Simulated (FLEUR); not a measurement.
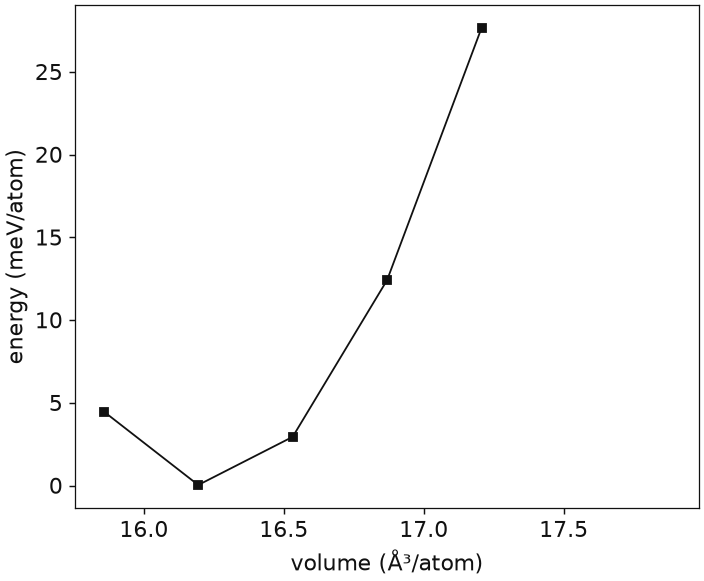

Plotted: energy against volume for TiAu, space group Pmma (No. 51).

Cell as given: a = 4.615 Å, b = 2.955 Å, c = 4.948 Å, α = 90.00°, β = 90.00°, γ = 90.00°; 4 atoms.

How it was computed, with FLEUR MaX-R8.1 (later development tree): all-electron LAPW DFT, no spin polarisation; energies at scaled volumes of the given cell, shape and fractions fixed, counted from the fit's minimum, third-order Birch-Murnaghan fit. Level: PBEsol.

k mesh 6×9×6; occupations Fermi–Dirac; smearing width 0.05 eV; potentials all electron; program settings basis FLAPW, kmax 4.1 1/bohr.

The points at volume 17.54 Å³/atom and 17.88 Å³/atom are left out of the plot. What values does the calculation give there?

| volume (Å³/atom) | energy (meV/atom) |
| --- | --- |
| 17.54 | 47.97 |
| 17.88 | 72.84 |

Limits of the calculation: spin-orbit coupling left out, heavy elements; the atomic fractions, and in a volume scan the shape, are frozen while scaling, which makes layered, chain and framework solids too stiff.
